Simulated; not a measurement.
## Al: geometry relaxation

The run: geometry relaxation of Al (slab, 9 atoms in the cell). Method and program: DFT PBEsol, scalar-relativistic, plane waves, PAW, no spin polarisation.

The structure derives from a Materials Project entry. The input holds or restrains some coordinates. It belongs to a series of runs on one base structure; here: clean slab, lower half held.

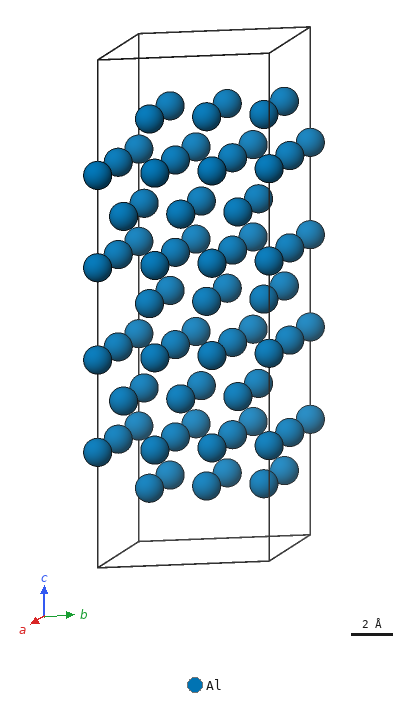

Figure 1. The starting structure (spheres-only view of the 2 × 3 repeat of the cell, with the vacuum cut short, seen slightly off an axis). An atom can appear more than once, as a periodic image.

## Input file
```yaml
crystal:
  lattice:
    - [2.8362844918, 0.0, 0.0]
    - [-1.4181422459, 2.4562944222, 0.0]
    - [0.0, 0.0, 35.6442989108]
  atoms:
    - { symbol: Al, position: [0.3333333333, 0.6666666667, 0.2384673078] }
    - { symbol: Al, position: [0.0, 0.0, 0.3038504809] }
    - { symbol: Al, position: [0.6666666667, 0.3333333333, 0.3692336539] }
    - { symbol: Al, position: [0.0, 0.0, 0.434616827] }
    - { symbol: Al, position: [0.3333333333, 0.6666666667, 0.5] }
    - { symbol: Al, position: [0.0, 0.0, 0.565383173] }
    - { symbol: Al, position: [0.6666666667, 0.3333333333, 0.6307663461] }
    - { symbol: Al, position: [0.0, 0.0, 0.6961495191] }
    - { symbol: Al, position: [0.3333333333, 0.6666666667, 0.7615326922] }
basis:
  ecutwfc: 420
kpoints:
  mp_grid: { grid: [12, 12, 1] }
hamiltonian:
  xc: pbesol
scf:
  occupations: { method: gaussian, width: 0.1 }
output:
  forces: true
  eigenvalues: true
relax:
  adjacent_minimum: "off"
  f_tol: 0.03
  max_steps: 70
  constraints: [{ sites: [0, 1, 2, 3] }]
efield:
  axis: 3
  dipole_correction: true
  ramp_width: 0.04
```

Hardware: 1 thread of Intel Xeon @ 2.70GHz, 189 GiB of memory available, shared host.

Launch command:
```bash
dft run input.yaml --threads 1 --pin off --max-ram 2560MiB --backend cpu --events-out ev --progress --plain --runs-dir out
```

## What the program printed
```
Engine: dft, x86_64-unknown-linux-gnu
Pseudopotentials: kind: paw
Pseudopotential: Al, paw, valence charge 3, recommended cutoff 420 eV (normal), Al.paw
Functional definition: PBEsol
  exchange = pbesol_x
  correlation = pbesol_c
Crystal: 9 atoms, lattice volume = 248.325 Å³
Basis set: ecut = 420 eV, 4883 PW (Γ), exchange–correlation on 40×40×480 points (8 copies of the dense FFT grid, shifted against one another)
Bands: 23, of which v1, the nominal top of the filled ones, is band 14 counted from 1 (13 counted from 0)
Symmetry: 6 space group operations
k-points: 19 of 144 (time reversal used)
Non-local potential: Al, projectors of the file, l = 0: 2, l = 1: 2, l = 2: 1
PAW form: soft (Blöchl's): semilocal exchange-correlation on the pseudo side does not see the compensation charge
PAW frozen core: Al, regenerated for the run's functional, and the local potential with it (the file was generated under x = pbe(κ = 0.804, μ = 0.2195149727645171), c = pbe(β = 0.06672455060314922))
PAW one-centre angular grid: Al, 110 points (default); XC on 64 Gauss nodes
Initial density: superposition of atomic densities (neutral atoms: chi_scale 0, normalization atom), corrected by the library's trained network
Initial wavefunctions: pseudopotential atomic-orbital guess
Functional: x = pbesol(κ = 0.804, μ = 0.12345679012345678), c = pbesol(β = 0.046)
SCF iter   1: F=—  HF=-4720.030111 eV  |F-HF|=—  |Δ(HF+E_count)|=         —  Δρ=1.93e-3  dr2=4.29e-1  ethr=1.77e-3  p=0.000 e·Å  D=8.55e-14 V/Å  ΔV_dip=-0.00 eV  dr2_dipole=8.78e-6  V_vac-E_F(+/−)=4.17/4.17 eV  ⟨swp⟩=12.2  Hψ=3391  notcnv=0
efield: sawtooth ramp at fractional position 0.9800 (placed from the atoms, in the widest stretch of the axis that holds none; the zero of the levels goes with the place), width 0.0400; the density the first Hamiltonian is built on has a dipole p = 0.000 e·Å; the dipole correction subtracts the counter field D = 8.55e-14 V/Å, which shifts the + side's vacuum level by -0.00 eV against the − side's; the planar-averaged density in the ramp window peaks in size at 1.0e-5 e/Å³
preconditioner: auto → LDOS  [metal: Δε(μ)=0.019 eV  Ē_g=7.059 eV  σ=0.100 eV  W_gap=0.10  n_scr=20 (ndim 8)  ℏωp=12.2 eV  f_vac=0.346  D(μ)=4.82/eV (n_scr^D=20)  β→1.0]
SCF iter   2: F=—  HF=-4720.020886 eV  |F-HF|=—  |Δ(HF+E_count)|=   9.22e-3  Δρ=6.17e-4  dr2=1.91e-2  ethr=1.59e-3  p=0.000 e·Å  D=3.96e-5 V/Å  ΔV_dip=-0.00 eV  dr2_dipole=6.44e-6  V_vac-E_F(+/−)=4.18/4.18 eV  ⟨swp⟩=1.3  Hψ=612  notcnv=0  defer=14
SCF iter   3: F=—  HF=-4720.020678 eV  |F-HF|=—  |Δ(HF+E_count)|=   2.08e-4  Δρ=2.47e-4  dr2=1.22e-3  ethr=7.09e-5  p=0.000 e·Å  D=1.20e-5 V/Å  ΔV_dip=-0.00 eV  dr2_dipole=5.11e-8  V_vac-E_F(+/−)=4.14/4.14 eV  ⟨swp⟩=1.7  Hψ=489  notcnv=0  defer=23
SCF iter   4: F=—  HF=-4720.020668 eV  |F-HF|=—  |Δ(HF+E_count)|=   9.74e-6  Δρ=5.14e-5  dr2=3.42e-5  ethr=4.51e-6  p=0.000 e·Å  D=6.05e-6 V/Å  ΔV_dip=-0.00 eV  dr2_dipole=1.25e-8  V_vac-E_F(+/−)=4.14/4.14 eV  ⟨swp⟩=2.6  Hψ=690  notcnv=0  defer=21
iter 5 did not close the SCF: its close was put off for the readings that it lacked (scf_convergence_deferred on its scf_iter line)
SCF iter   5: F=-4720.020662 eV  HF=-4720.020663 eV  |F-HF|=9.31e-7  |Δ(HF+E_count)|=   4.89e-6  Δρ=1.56e-5  dr2=2.27e-6  ethr=1.27e-7  p=0.000 e·Å  D=2.37e-6 V/Å  ΔV_dip=-0.00 eV  dr2_dipole=1.08e-10  V_vac-E_F(+/−)=4.13/4.13 eV  ⟨swp⟩=2.3  Hψ=615  notcnv=0  defer=21
SCF iter   6: F=-4720.020663 eV  HF=-4720.020663 eV  |F-HF|=1.93e-7  |Δ(HF+E_count)|=   5.58e-7  Δρ=3.30e-6  dr2=2.83e-7  ethr=8.39e-9  p=0.000 e·Å  D=1.13e-6 V/Å  ΔV_dip=-0.00 eV  dr2_dipole=9.90e-11  V_vac-E_F(+/−)=4.13/4.13 eV  ⟨swp⟩=12.1  Hψ=2556  notcnv=0
SCF 1 converged in 6 iterations: F = -4720.020663 eV  dr2 = 2.83e-7
  greatest PAW one-centre occupation: 0.463 electrons in one spin orbital (limit 2), on the Al atom at site 0 (counted from 0), in its partial waves of l = 0
relax step   1: F+E_penalty+E_count = -4720.02066329 eV  Δ(F+E_penalty+E_count) = +0.000e0 eV  max|allowed force component| = 7.864e-2 eV/Å  Δτ_max = 0.0000 Å  (6 SCF iters, dr2 threshold 2.25e-5 eV, accepted)
Initial density: handed on by an earlier stage of this run
Initial wavefunctions: those handed on with the density
iter 1 solved again at ethr=1.80e-4 eV; its pass at ethr=3.10e-3 eV (dr2=4.85e-2 eV) is discarded
SCF iter   1: F=—  HF=-4720.023878 eV  |F-HF|=—  |Δ(HF+E_count)|=         —  Δρ=7.97e-4  dr2=4.63e-2  ethr=1.80e-4  p=0.000 e·Å  D=1.12e-6 V/Å  ΔV_dip=-0.00 eV  dr2_dipole=1.86e-2  V_vac-E_F(+/−)=4.13/4.13 eV  ⟨swp⟩=1.0  Hψ=1513  notcnv=0  defer=60
efield: sawtooth ramp at fractional position 0.9800 (handed on by an earlier solve), width 0.0400; the density the first Hamiltonian is built on has a dipole p = 0.000 e·Å; the dipole correction subtracts the counter field D = 1.12e-6 V/Å, which shifts the + side's vacuum level by -0.00 eV against the − side's; the planar-averaged density in the ramp window peaks in size at 1.8e-7 e/Å³
preconditioner: auto → LDOS  [metal: Δε(μ)=0.016 eV  Ē_g=7.047 eV  σ=0.100 eV  W_gap=0.09  n_scr=20 (ndim 8)  ℏωp=12.2 eV  f_vac=0.346  D(μ)=4.68/eV (n_scr^D=20)  β→1.0]
SCF iter   2: F=—  HF=-4720.022649 eV  |F-HF|=—  |Δ(HF+E_count)|=   1.23e-3  Δρ=3.24e-4  dr2=1.31e-3  ethr=1.72e-4  p=0.000 e·Å  D=3.28e-5 V/Å  ΔV_dip=-0.00 eV  dr2_dipole=3.09e-4  V_vac-E_F(+/−)=4.14/4.14 eV  ⟨swp⟩=1.4  Hψ=405  notcnv=0  defer=60
SCF iter   3: F=—  HF=-4720.022389 eV  |F-HF|=—  |Δ(HF+E_count)|=   2.60e-4  Δρ=1.46e-4  dr2=5.32e-4  ethr=4.87e-6  p=0.000 e·Å  D=2.28e-4 V/Å  ΔV_dip=-0.01 eV  dr2_dipole=2.16e-4  V_vac-E_F(+/−)=4.13/4.14 eV  ⟨swp⟩=2.7  Hψ=766  notcnv=0  defer=60
SCF iter   4: F=—  HF=-4720.022355 eV  |F-HF|=—  |Δ(HF+E_count)|=   3.33e-5  Δρ=1.41e-5  dr2=4.56e-6  ethr=1.97e-6  p=0.000 e·Å  D=2.22e-4 V/Å  ΔV_dip=-0.01 eV  dr2_dipole=2.29e-6  V_vac-E_F(+/−)=4.13/4.14 eV  ⟨swp⟩=1.9  Hψ=503  notcnv=0  defer=60
SCF iter   5: F=—  HF=-4720.022345 eV  |F-HF|=—  |Δ(HF+E_count)|=   1.00e-5  Δρ=5.88e-6  dr2=4.65e-7  ethr=1.69e-8  p=0.000 e·Å  D=2.30e-4 V/Å  ΔV_dip=-0.01 eV  dr2_dipole=2.12e-8  V_vac-E_F(+/−)=4.13/4.14 eV  ⟨swp⟩=2.5  Hψ=664  notcnv=0  defer=60
iter 6 did not close the SCF: its close was put off until two iterations running show no level that it waits for move by more than its bar (scf_convergence_deferred on its scf_iter line)
SCF iter   6: F=-4720.022345 eV  HF=-4720.022345 eV  |F-HF|=5.42e-9  |Δ(HF+E_count)|=   3.94e-8  Δρ=1.60e-6  dr2=2.16e-8  ethr=3.70e-10  p=0.000 e·Å  D=2.34e-4 V/Å  ΔV_dip=-0.01 eV  dr2_dipole=1.56e-9  V_vac-E_F(+/−)=4.13/4.14 eV  ⟨swp⟩=13.9  Hψ=2757  notcnv=0
iter 7 did not close the SCF: its close was put off until two iterations running show no level that it waits for move by more than its bar (scf_convergence_deferred on its scf_iter line)
SCF iter   7: F=-4720.022345 eV  HF=-4720.022345 eV  |F-HF|=1.83e-10  |Δ(HF+E_count)|=   1.99e-8  Δρ=5.10e-7  dr2=2.50e-9  ethr=8.01e-11  p=0.000 e·Å  D=2.34e-4 V/Å  ΔV_dip=-0.01 eV  dr2_dipole=8.47e-10  V_vac-E_F(+/−)=4.13/4.14 eV  ⟨swp⟩=3.8  Hψ=1462  notcnv=0
SCF iter   8: F=-4720.022345 eV  HF=-4720.022345 eV  |F-HF|=5.07e-10  |Δ(HF+E_count)|=   2.03e-9  Δρ=1.32e-7  dr2=2.61e-10  ethr=9.25e-12  p=0.000 e·Å  D=2.34e-4 V/Å  ΔV_dip=-0.01 eV  dr2_dipole=3.24e-12  V_vac-E_F(+/−)=4.13/4.14 eV  ⟨swp⟩=2.4  Hψ=1325  notcnv=0
SCF 2 converged in 8 iterations: F = -4720.022345 eV  dr2 = 2.61e-10
  greatest PAW one-centre occupation: 0.464 electrons in one spin orbital (limit 2), on the Al atom at site 8 (counted from 0), in its partial waves of l = 0
relax step   2: F+E_penalty+E_count = -4720.02234517 eV  Δ(F+E_penalty+E_count) = -1.682e-3 eV  max|allowed force component| = 1.212e-2 eV/Å  Δτ_max = 0.0401 Å  (8 SCF iters, accepted)
```

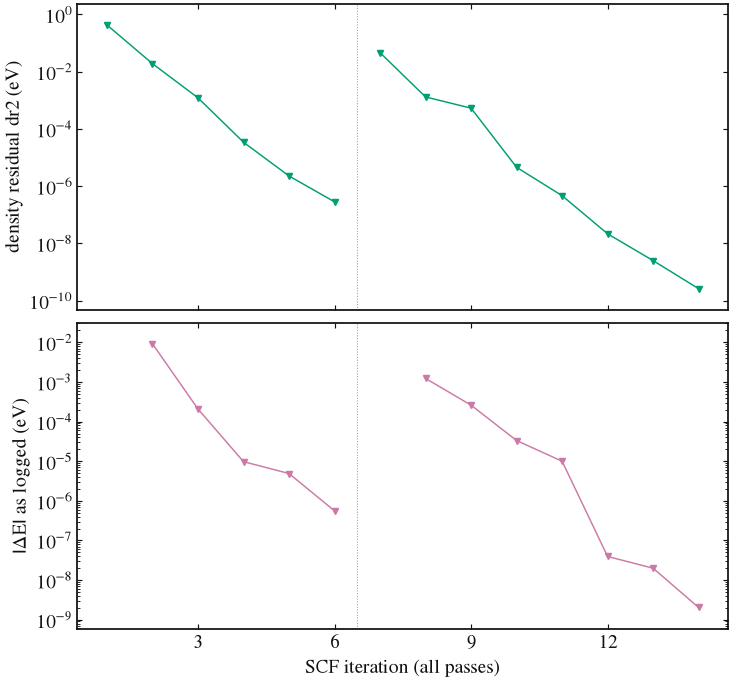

Figure 2. Convergence of the self-consistent field: density residual dr2 and size of the energy change against the SCF iteration. The dotted lines part the SCF passes of the relaxation: geometry steps, rejected trials and re-solves on a re-selected basis. The passes take 6 and 8 iterations.

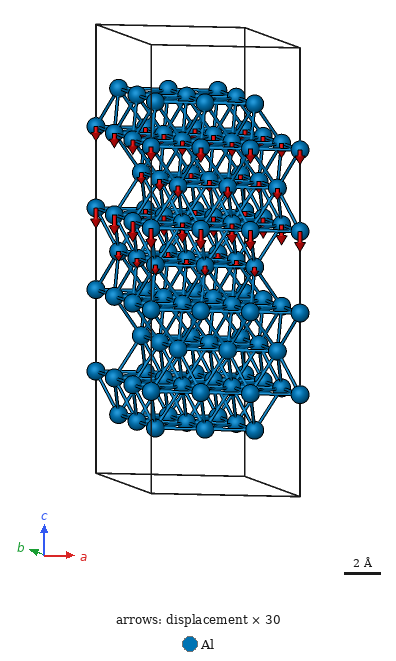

Figure 3. The starting structure with the displacements as red arrows, magnified 30 times (ball-and-stick view of the 3 × 3 repeat of the cell, with the vacuum cut short, seen slightly off an axis). Al6 moves most: 0.040 Å. The cell doesn't change. Among the contacts that change: Al8–Al9 2.848 → 2.868 Å, Al4–Al5 2.848 → 2.832 Å, Al6–Al7 2.848 → 2.862 Å, Al7–Al8 2.848 → 2.844 Å. The energy falls by 1.7 meV per cell of the calculation in 1 geometry step. The largest force component left free by the constraints goes from 0.079 to 0.012 eV/Å. (Atoms are counted from 1 in the order of the input.)

```
SCF converged after 8 iterations
Free energy (F): -4720.022345 eV
Harris-Foulkes:  -4720.022345 eV  (|F-HF|=5.07e-10)
Internal energy: -4719.998672 eV  (E = F + TS)
E sigma→0 (E₀):  -4720.010509 eV
Entropy (-TS):   -0.023673 eV (-2.630 meV/atom)
Fermi energy:    3.044735 eV
Dipole field:    D = 0.000232 V/Å  (p = 0.000318 e·Å, saw-weighted, corrected)
Work function:   Φ+ = 4.1278 eV   Φ− = 4.1360 eV
Levels:          The Fermi level and band energies are counted from a zero that moves with the ramp; work functions are not
--- Per-component energies (eV) ---
  E_band       = -33.920556
  E_kinetic    = 203.874071
  E_local      = -9509.055587  (includes V_loc(G=0)·N_el)
  E_nonlocal   = 94.165605
  E_hartree    = 4735.150275
  E_xc         = -353.272318
  E_vxc        = -260.593303  (∫ρ·V_xc dr)
  E_paw        = -4092.450061  (= ΣΔE_a)
  E_vpaw       = -32.611241  (= ΣTr[D̂ρ^β])
  E_aug_tail   = -0.000023  (compensation charges beyond the density's cutoff)
  E_efield     = 0.000000  (sawtooth field / dipole correction)
  E_vefield    = 0.000082  (∫n·V_field dr)
  E_ewald      = 4201.417115
  E_core_change = 0.172251  (= ΣΔE_core)
  E_smearing   = -0.023673  (= −TS)
  E_closure    = -0.000000  (closes the sum)
  Σ components = -4720.022345   (vs F -4720.022345, Δ=0.00e0)
--- Forces (eV/Å), atoms counted from 1 ---
  atom   1  Al    -0.00000000     0.00000000    -0.04981311
  atom   2  Al     0.00000000    -0.00000000     0.06360889
  atom   3  Al     0.00000000    -0.00000000    -0.04358181
  atom   4  Al     0.00000000     0.00000000     0.03298355
  atom   5  Al     0.00000000     0.00000000    -0.00277548
  atom   6  Al     0.00000000     0.00000000     0.00797286
  atom   7  Al     0.00000000    -0.00000000    -0.00739442
  atom   8  Al     0.00000000    -0.00000000     0.01112307
  atom   9  Al     0.00000000     0.00000000    -0.01212247
  max |Σ_I F_I| component: 1.07e-6 eV/Å
--- Band table (eV; the first three rows and the last of 19) ---
  k-point 0: bands = ["-8.0740", "-7.8193", "-7.4482", "-6.9052", "-6.2368", "-5.4339", "-4.4676", "-3.3962", "-2.1492", "-0.9811", "0.4858", "1.9520", "3.4744", "4.9394", "6.1864", "7.0071", "7.2369", "8.2995", "8.3696", "9.9897", "10.0619", "12.0002", "12.0506"]
  k-point 1: bands = ["-7.9040", "-7.6495", "-7.2789", "-6.7364", "-6.0687", "-5.2666", "-4.3012", "-3.2307", "-1.9834", "-0.8222", "0.6452", "2.1094", "3.6295", "5.0929", "6.3412", "7.1696", "7.4017", "8.4545", "8.5217", "10.1173", "10.1901", "11.3532", "11.5388"]
  k-point 2: bands = ["-7.3952", "-7.1414", "-6.7721", "-6.2312", "-5.5658", "-4.7661", "-3.8035", "-2.7359", "-1.4888", "-0.3459", "1.1204", "2.5762", "4.0841", "5.5354", "6.7549", "7.6319", "7.8270", "8.2922", "8.3715", "8.7181", "8.9652", "9.0616", "9.3942"]
  k-point 18: bands = ["-0.2475", "-0.1178", "-0.1154", "-0.0027", "0.0904", "0.1304", "0.3320", "0.4077", "0.4489", "0.8320", "0.8455", "0.9545", "1.0874", "1.9075", "1.9312", "2.3904", "2.4485", "2.5883", "2.8496", "3.4782", "4.0873", "4.5199", "4.5563"]
--- Relaxed structure (2 steps of the walk, 2 accepted, 0 SCFs on fresh bases) ---
  F+E_penalty+E_count = -4720.02234517 eV   max|allowed force component| = 1.212e-2 eV/Å
  atoms:
    - { symbol: Al, position: [0.3333333333333333, 0.6666666666666666, 0.23846730780000003] }
    - { symbol: Al, position: [-1.6447748512725936e-17, -1.9189039929359473e-17, 0.3038504809] }
    - { symbol: Al, position: [0.6666666666666667, 0.3333333333333333, 0.3692336539] }
    - { symbol: Al, position: [-1.6447748512725936e-17, -1.9189039929359473e-17, 0.434616827] }
    - { symbol: Al, position: [0.3333333333333333, 0.6666666666666666, 0.4994514260569607] }
    - { symbol: Al, position: [-1.8258871192382758e-17, -1.9189039929359473e-17, 0.5642590133723169] }
    - { symbol: Al, position: [0.6666666666666667, 0.3333333333333333, 0.6300985787059099] }
    - { symbol: Al, position: [-1.77683770610188e-17, -1.9189039929359473e-17, 0.6953298080368941] }
    - { symbol: Al, position: [0.3333333333333333, 0.6666666666666666, 0.761372446744492] }
```

## Trajectory as extended XYZ (Å, eV, eV/Å), 2 frames, from step=1 to step=2
```
9
Lattice="2.8363 0.0000 0.0000 -1.4181 2.4563 0.0000 0.0000 0.0000 35.6443" Properties=species:S:1:pos:R:3:forces:R:3 step=1 energy=-4720.02066
Al    0.0000    1.6375    8.5000    0.0000   0.0000  -0.0471
Al    0.0000    0.0000   10.8305    0.0000   0.0000   0.0616
Al    1.4181    0.8188   13.1611    0.0000   0.0000  -0.0416
Al    0.0000    0.0000   15.4916    0.0000   0.0000   0.0786
Al    0.0000    1.6375   17.8221    0.0000   0.0000   0.0000
Al    0.0000    0.0000   20.1527    0.0000   0.0000  -0.0786
Al    1.4181    0.8188   22.4832    0.0000   0.0000   0.0416
Al    0.0000    0.0000   24.8138    0.0000   0.0000  -0.0616
Al    0.0000    1.6375   27.1443    0.0000   0.0000   0.0471
9
Lattice="2.8363 0.0000 0.0000 -1.4181 2.4563 0.0000 0.0000 0.0000 35.6443" Properties=species:S:1:pos:R:3:forces:R:3 step=2 energy=-4720.02235
Al    0.0000    1.6375    8.5000    0.0000   0.0000  -0.0498
Al    0.0000    0.0000   10.8305    0.0000   0.0000   0.0636
Al    1.4181    0.8188   13.1611    0.0000   0.0000  -0.0436
Al    0.0000    0.0000   15.4916    0.0000   0.0000   0.0330
Al    0.0000    1.6375   17.8026    0.0000   0.0000  -0.0028
Al    0.0000    0.0000   20.1126    0.0000   0.0000   0.0080
Al    1.4181    0.8188   22.4594    0.0000   0.0000  -0.0074
Al    0.0000    0.0000   24.7845    0.0000   0.0000   0.0111
Al    0.0000    1.6375   27.1386    0.0000   0.0000  -0.0121
```

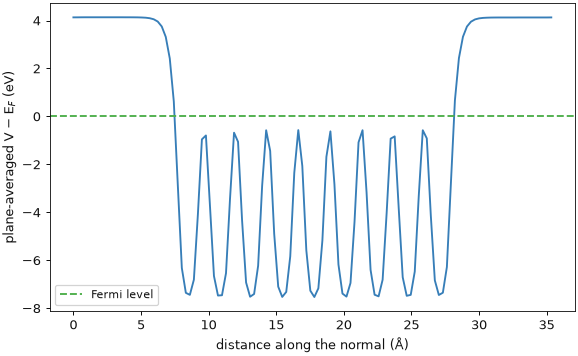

Figure 4. Plane average of the electrostatic potential energy of an electron across the cell, from the Fermi level. The vacuum level lies 4.13 eV above the Fermi level.

## Key numbers

```tsv
quantity	value
outcome	converged under the restraints of the input
electrons treated	27
free energy	−4720.0223 eV
work function, top face	4.13 eV
work function, bottom face	4.14 eV
Fermi energy	3.045 eV
gap on the k-point mesh	none (metallic)
final volume	248.32 Å³
work function (upper face)	4.13 eV
largest force (length of the vector) at the end, held atoms and coordinates included	0.064 eV/Å
wall time	22 s
peak memory	0.45 GiB
```
